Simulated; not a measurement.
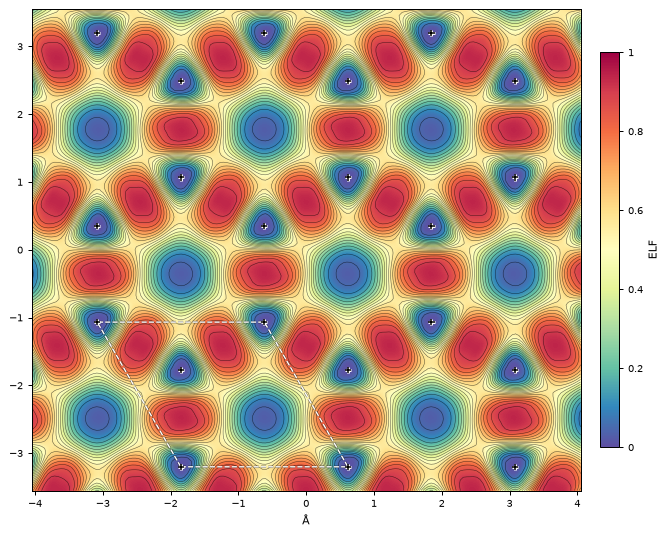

The electron localisation function on a plane through atoms (crosses mark nuclei in the plane).

Level of theory: DFT PBE+D3(BJ), scalar-relativistic, plane waves, PAW.

Candidates:
A. C, a = 2.46 Å, b = 2.46 Å, c = 6.74 Å, α = 90.00°, β = 90.00°, γ = 120.00°. Space group P6₃/mmc.
B. Ga4As4H3Cl (slab), a = 8.03 Å, b = 5.68 Å, c = 25.06 Å, α = 90.00°, β = 90.00°, γ = 90.00°. Relaxed with some atoms held in place (force components of up to 0.5 eV/Å remain on those).

Which system is this?

Answer. Candidate A: C on the (001) plane of the conventional cell, which holds C. C–C (1.42 Å): the ELF peaks at about 0.95 between the atoms.

Timing: of two timed runs behind this, the shorter took 48 s of wall time and the longer 53 s, on 1 to 4 threads of Arm Neoverse V2 or Intel Xeon 6975P-C (Granite Rapids). Shared hosts; development build.
